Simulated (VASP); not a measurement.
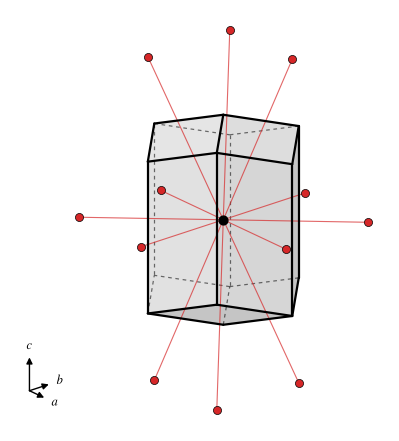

For BN, coordinates from a relaxation with VASP 6.6.1, VASP Kohn-Sham DFT of a periodic cell, RPBE with D4, VASP PAW PBE potentials, recommended: the Wigner–Seitz cell of the crystal's lattice, with lines to the lattice points that define its faces. All values are computed from the atomic coordinates in the standard setting (tolerance 0.002 Å).

a = 2.509 Å, b = 2.509 Å, c = 9.128 Å, α = 90.00°, β = 90.00°, γ = 120.00°; lattice centring R.

Question: What is the cell's combinatorial type?

Answer: A rhombic dodecahedron: 12 faces (12 with 4 edges), 24 edges, 14 vertices. Its volume is that of the primitive cell, 16.6 Å³.

Question: Which lattice vectors do the faces bisect?

Answer:
| example | length (Å) | faces | edges of each | area (Å²) |
| --- | --- | --- | --- | --- |
| a + b | 2.51 | 6 | 4 | 3.9 |
| 2/3 a + 1/3 b + 1/3 c | 3.37 | 6 | 4 | 2.0 |

Run time: the RPBE+D4 cell relaxation behind this (2 atoms in its input) took 13 min of wall time on one MPI rank of AMD EPYC 7R43 (Zen 3). Launch command: `mpirun -np 1 vasp_std > vasp.out`. The host was shared with other jobs, which can slow a run.
